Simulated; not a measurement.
The cell of Al3GaAs4 in space group P-43m. Origin of the cell: the geometry relaxed with DFT PBE, scalar-relativistic, plane waves, PAW.

```cif
data_structure
_symmetry_space_group_name_H-M 'P-43m'
_symmetry_Int_Tables_number 215
_cell_length_a 5.7329
_cell_length_b 5.7329
_cell_length_c 5.7329
_cell_angle_alpha 90.000
_cell_angle_beta 90.000
_cell_angle_gamma 90.000
_cell_volume 188.42
loop_
_atom_site_label
_atom_site_type_symbol
_atom_site_symmetry_multiplicity
_atom_site_Wyckoff_symbol
_atom_site_fract_x
_atom_site_fract_y
_atom_site_fract_z
_atom_site_occupancy
Ga1 Ga 1 a 0.00000 0.00000 0.00000 1
Al1 Al 3 c 0.50000 0.50000 0.00000 1
As1 As 4 e 0.74901 0.25099 0.25099 1
```

### Take as void every point where the procrystal density (the sum of the densities of spherically averaged neutral Hartree-Fock atoms) is below 0.01 e/bohr³. What do the voids look like?

The voids take about 19 % of the cell (35 Å³ of 188.4 Å³) and are bounded by about 100 Å² of surface per cell. Where they connect, they form a three-dimensional network.

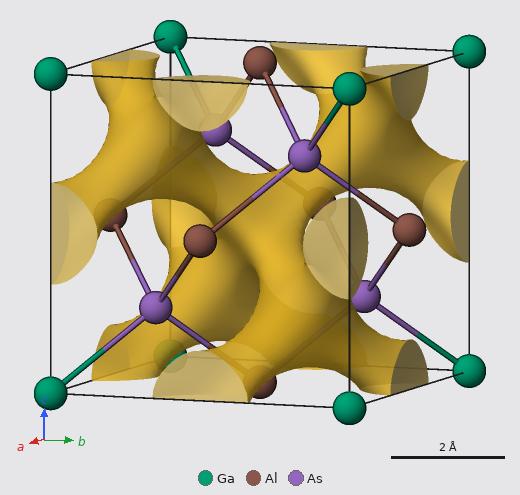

The voids drawn in 1×1×1 cells, view slightly off an axis. Pale faces close the region where the drawn box cuts it.

Cost: the PBE cell relaxation behind this (8 atoms in its input) needed 60 s on one thread of Intel Xeon Platinum 8259CL (Skylake/Cascade Lake), with a peak memory of 0.58 GiB. Launch command: `dft run input.yaml --threads 1 --pin off --max-ram 2560MiB --backend cpu --events-out ev --progress --plain --runs-dir out`. The host was shared with other jobs. The program was a development build.
